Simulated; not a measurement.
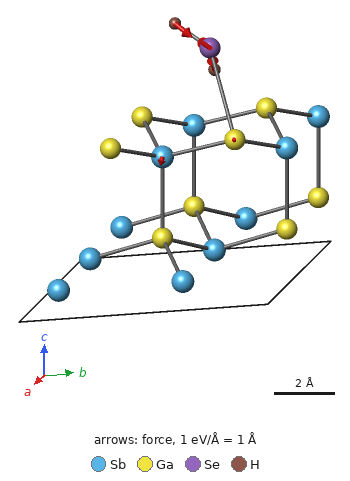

Starting geometry of a slab of composition Ga8Sb8H2Se (cut from the F-43m phase) with the computed forces as red arrows. The picture is a ball-and-stick view of the cell of the calculation, outlined in the plane, without the vacuum (origin shifted), seen slightly off an axis.

Case: 1 H2Se a cell, tilted, over a hollow Sb-Ga site. The slab is the (1 1 1) face of GaSb with H2Se on it. 8 atoms are held fixed.

Method: DFT PBE+D3(BJ), scalar-relativistic, plane waves, PAW. Settings: plane-wave cutoff 420 eV; k-point mesh 3 × 3 × 1; occupations gaussian; smearing width 0.1 eV; no spin polarisation; dipole correction; atoms relaxed in a fixed cell; force threshold 0.04 eV/Å; at most 100 steps.

> What follows when this structure is relaxed?

It isn't relaxed: the largest force vector, on the Se atom, is 1.14 eV/Å. The final displacements have little in common with the starting forces (cosine between the two patterns 0.12). After 14 geometry steps the energy has fallen by 0.400 eV per cell of the calculation. The largest force component goes from 0.97 to 0.02 eV/Å. The largest move is that of an H atom, 1.59 Å at 54° to the normal (−c side). By element the largest moves are H 1.59 Å, Se 1.22 Å, Ga 0.66 Å, Sb 0.25 Å. The cell doesn't change. Some distances before and after: Ga–Se 3.230 → 2.804 Å, Ga–Sb 2.615 → 2.736 Å, Ga–Sb 2.807 → 2.715 Å, H–Se 1.536 → 1.483 Å. Bond angles that change, for instance: Ga–Sb–Ga 106.9° → 125.5°, Ga–Sb–Ga 106.9° → 125.2°, Sb–Ga–Sb 112.0° → 94.3°. The run took 7.6 min on 4 threads of Intel(R) Xeon(R) 6975P-C (Granite Rapids), with other jobs on the host, peak memory 4.4 GiB.
